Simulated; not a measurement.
# Single-point calculation of BP

- system: BP (F-43m, 2 atoms in the cell)
- method: DFT PBE, scalar-relativistic, plane waves, PAW, no spin polarisation

The structure derives from an entry of the Crystallography Open Database. Figures and captions count atoms from 1; the log counts them from 0 in places.

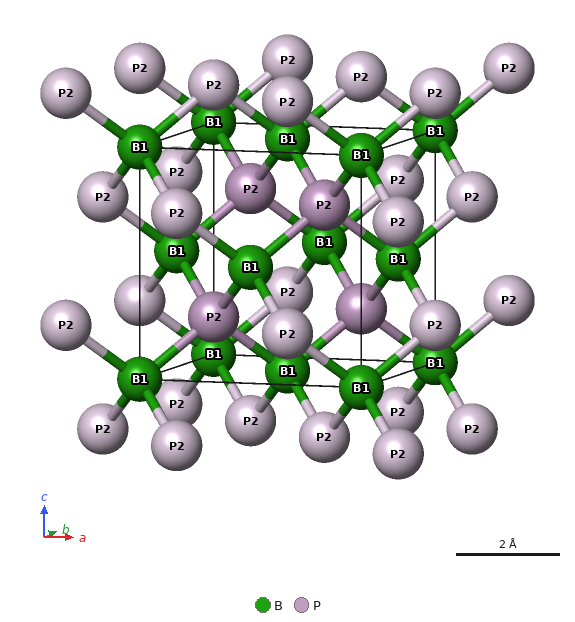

The structure as given in the input (ball-and-stick view of the cell 4 times as large as that of the calculation, set on its symmetry axes, seen slightly off an axis; neighbours outside the cell are drawn fainter; atoms are numbered from 1 in the order of the input). Near neighbours in the crystal (not all of them lie inside the picture): B has 4 P at 1.97 Å; P has 4 B at 1.97 Å.

### The input
```yaml
crystal:
  lattice:
    - [0.0, 2.269, 2.269]
    - [2.269, 0.0, 2.269]
    - [2.269, 2.269, 0.0]
  atoms:
    - { symbol: B, position: [0.0, 0.0, 0.0] }
    - { symbol: P, position: [0.75, 0.75, 0.75] }
basis:
  ecutwfc: 420
kpoints:
  mp_grid: { grid: [12, 12, 12] }
hamiltonian:
  xc: pbe
scf:
  occupations: { method: gaussian, width: 0.05 }
output:
  forces: true
  stress: true
  eigenvalues: true
  write_density: true
  write_potential: true
  elf: true
  volumetric_format: npy
```

Launched with:
```bash
dft run input.yaml --threads 1 --pin off --max-ram 1228MiB --backend cpu --events-out ev --progress --plain --runs-dir out
```

### The program's output
```
Engine: dft, x86_64-unknown-linux-gnu
Pseudopotentials: kind: paw
Pseudopotential: B, paw, valence charge 3, recommended cutoff 420 eV (normal), B.paw
Pseudopotential: P, paw, valence charge 5, recommended cutoff 420 eV (normal), P.paw
Functional definition: PBE
  parameter kappa = 0.804
  parameter beta = 0.06672455060314922
  exchange = pbe_x(kappa = kappa, mu = beta*pi^2/3)
  correlation = pbe_c(beta = beta)
Crystal: 2 atoms, lattice volume = 23.363 Å³
Basis set: ecut = 420 eV, 459 PW (Γ), exchange–correlation on 48×48×48 points (8 copies of the dense FFT grid, shifted against one another)
Bands: 8, of which v1, the nominal top of the filled ones, is band 4 counted from 1 (3 counted from 0)
Symmetry: 24 space group operations
Space group: F-43m (ITA 216), of the structure as read, at distance tolerance 2.9e-5 Å
k-points: 72 of 1728 (time reversal used)
Non-local potential: B, projectors of the file, l = 0: 2, l = 1: 2, l = 2: 1
Non-local potential: P, projectors of the file, l = 0: 2, l = 1: 2, l = 2: 2
PAW form: soft (Blöchl's): semilocal exchange-correlation on the pseudo side does not see the compensation charge
PAW one-centre angular grid: B, 110 points (default); XC on 64 Gauss nodes
PAW one-centre angular grid: P, 110 points (default); XC on 64 Gauss nodes
Initial density: superposition of atomic densities (neutral atoms: chi_scale 0, normalization atom), corrected by the library's trained network
Initial wavefunctions: pseudopotential atomic-orbital guess
Functional: x = pbe(κ = 0.804, μ = 0.2195149727645171), c = pbe(β = 0.06672455060314922)
SCF iter   1: F=—  HF=-912.446583 eV  |F-HF|=—  |Δ(HF+E_count)|=         —  Δρ=1.57e-3  dr2=5.14e-4  ethr=1.77e-3  ⟨swp⟩=6.1  Hψ=5335  notcnv=0
preconditioner: auto → none  [insulator: Δε(μ)=1.235 eV  Ē_g=12.797 eV  σ=0.050 eV  W_gap=1.00  n_scr=0 (ndim 8)  ℏωp=21.7 eV  f_vac=0.000  D(μ)=0.00/eV (n_scr^D=0)  ε∞_Penn≈3.9]
SCF iter   2: F=—  HF=-912.446727 eV  |F-HF|=—  |Δ(HF+E_count)|=   1.43e-4  Δρ=8.71e-4  dr2=1.73e-4  ethr=6.43e-6  ⟨swp⟩=2.2  Hψ=1437  notcnv=0
SCF iter   3: F=—  HF=-912.446694 eV  |F-HF|=—  |Δ(HF+E_count)|=   3.23e-5  Δρ=4.07e-4  dr2=1.80e-5  ethr=2.16e-6  ⟨swp⟩=2.1  Hψ=821  notcnv=0
SCF iter   4: F=—  HF=-912.446715 eV  |F-HF|=—  |Δ(HF+E_count)|=   2.03e-5  Δρ=1.29e-4  dr2=4.84e-6  ethr=2.25e-7  ⟨swp⟩=2.0  Hψ=864  notcnv=0
SCF iter   5: F=—  HF=-912.446713 eV  |F-HF|=—  |Δ(HF+E_count)|=   1.19e-6  Δρ=3.61e-5  dr2=3.82e-7  ethr=6.05e-8  ⟨swp⟩=2.0  Hψ=808  notcnv=0
SCF iter   6: F=-912.446713 eV  HF=-912.446713 eV  |F-HF|=2.30e-8  |Δ(HF+E_count)|=   9.71e-8  Δρ=1.04e-5  dr2=3.19e-8  ethr=1.25e-9  ⟨swp⟩=9.1  Hψ=3995  notcnv=0
SCF 1 converged in 6 iterations: F = -912.446713 eV  dr2 = 3.19e-8
  greatest PAW one-centre occupation: 0.774 electrons in one spin orbital (limit 2), on the P atom at site 1 (counted from 0), in its partial waves of l = 0
```

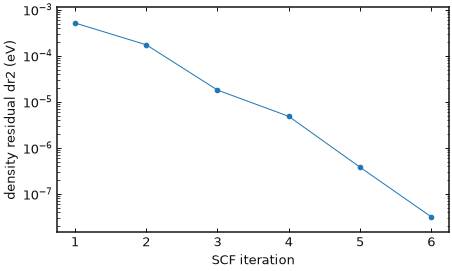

Convergence of the self-consistent field: density residual dr2 against the SCF iteration. The residual falls at every step.

```
SCF converged after 6 iterations
Free energy (F): -912.446713 eV
Harris-Foulkes:  -912.446713 eV  (|F-HF|=2.30e-8)
Internal energy: -912.446713 eV  (E = F + TS)
E sigma→0 (E₀):  -912.446713 eV
Fermi energy:    9.883112 eV
--- Per-component energies (eV) ---
  E_band       = 22.180185
  E_kinetic    = 121.694030
  E_local      = -67.905530  (includes V_loc(G=0)·N_el)
  E_nonlocal   = 45.026896
  E_hartree    = 17.051464
  E_xc         = -94.858846
  E_vxc        = -100.530953  (∫ρ·V_xc dr)
  E_paw        = -647.963209  (= ΣΔE_a)
  E_vpaw       = -10.207444  (= ΣTr[D̂ρ^β])
  E_aug_tail   = 0.000001  (compensation charges beyond the density's cutoff)
  E_ewald      = -285.491518
  E_smearing   = -0.000000  (= −TS)
  E_closure    = -0.000000  (closes the sum)
  Σ components = -912.446713   (vs F -912.446713, Δ=0.00e0)
--- Forces (eV/Å), atoms counted from 1 ---
  atom   1  B     -0.00000000     0.00000000     0.00000000
  atom   2  P      0.00000000     0.00000000     0.00000000
  max |Σ_I F_I| component: 2.78e-16 eV/Å
--- Stress (GPa, compression-positive) ---
        1.129238      -0.000000       0.000000
        0.000000       1.129238       0.000000
       -0.000000       0.000000       1.129238
  P = ⅓ Tr σ = 1.1292 GPa (11.292 kbar)
--- Band table (eV; the first three rows and the last of 72) ---
  k-point 0: bands = ["-6.1926", "9.2642", "9.2642", "9.2642", "12.6682", "12.6682", "12.6682", "16.6358"]
  k-point 1: bands = ["-6.0674", "8.3051", "9.0509", "9.0509", "12.9629", "12.9629", "13.0185", "17.0036"]
  k-point 2: bands = ["-5.6951", "6.4303", "8.6002", "8.6002", "13.2828", "13.5700", "13.5700", "17.9229"]
  k-point 71: bands = ["-1.0650", "1.2071", "3.5933", "3.7975", "14.5894", "16.0227", "16.5004", "16.7066"]
```

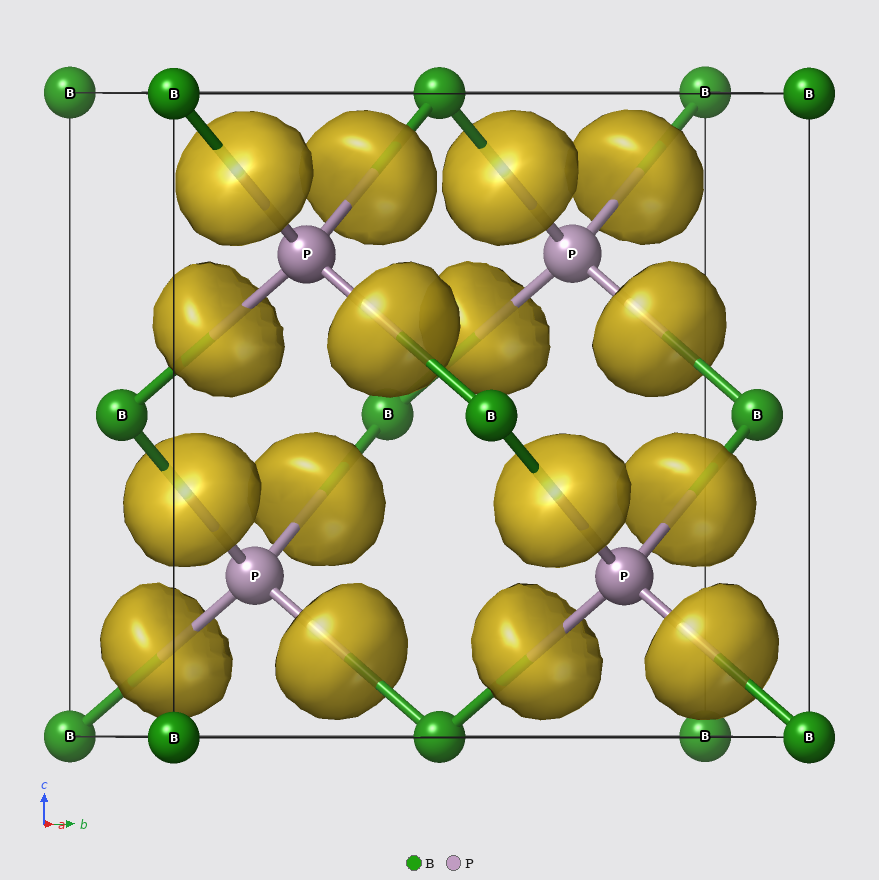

Isosurface of the ELF at 0.85 (yellow), seen at an oblique angle. Only the valence region is drawn (cores and ρ < 0.01 e/Å³ removed). Sticks mark near contacts. The outline is the cell set on symmetry axes. Values along some short contacts: B–P (1.97 Å): the ELF peaks at about 0.95 between the atoms (a shared electron pair). In a PAW calculation such maps are meaningful between the atoms, not at the nuclei.

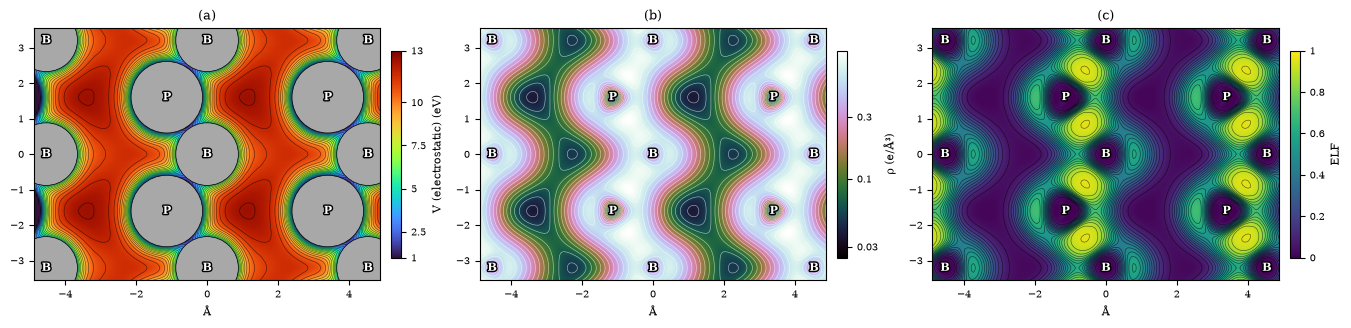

(a) electrostatic potential (local pseudopotential plus Hartree) felt by an electron; (b) valence electron density; (c) ELF on the (101) plane of the conventional cell. Grey discs, where drawn, cover atomic cores. Atoms in the plane: B and P. Away from the nuclei the density in this plane falls to 0.04 e/Å³ at its lowest. Outside the cores the potential energy rises away from the atoms and is highest about 2.0 Å from the nearest atoms; outside the discs it spans about 11 eV, and its zero is arbitrary.

### Key numbers

| quantity | value |
| --- | --- |
| outcome | converged |
| space group (tolerance 0.01 Å) | F-43m (216) |
| electrons treated | 8 |
| free energy | −912.4467 eV |
| Fermi energy | 9.883 eV |
| gap on the k-point mesh | 1.24 eV |
| pressure | 1.13 GPa |
| largest force (length of the vector) | under 0.001 eV/Å |
| hardware | 1 thread of an x86-64 CPU, shared host |
| wall time | 3.5 s |
| peak memory | 0.35 GiB |
